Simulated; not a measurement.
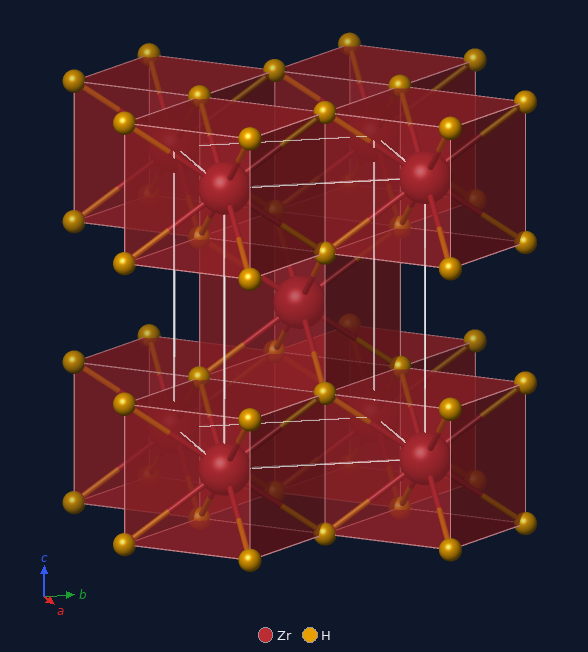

The figure gives a polyhedral picture of the atoms, viewed slightly off an axis. Atoms at the boundary of the conventional unit cell (the box) are drawn once for each face, edge or corner they touch. Some atoms of the next cells are drawn as well.

ZrH$_{2}$, space group I4/mmm (No. 139), a = 3.41 Å, b = 3.41 Å, c = 4.74 Å, α = 90.00°, β = 90.00°, γ = 90.00°.

All computed values are from DFT PBEsol, scalar-relativistic, plane waves, PAW. Settings: wavefunction cutoff 420 eV, k-points about 0.12 Å⁻¹ apart, Gaussian smearing of 0.15 eV, no spin polarisation.

### How large a gap does the method give, if there is one?

No gap: in this calculation bands cross the Fermi level.

### Would the cell expand or shrink if it could?

The computed pressure is -2.8 GPa (stretched: it would shrink). The stress isn't hydrostatic: its largest component is 3.4 GPa in size.

It goes back to a structure as deposited in the Crystallography Open Database. The cell was then strained or its atoms displaced on purpose. It was run through an electronic-structure code as a DFT input.

The PBEsol single point behind this (3 atoms in its input) needed 31 s of wall time on one thread (processor not recorded). The program was a development build.
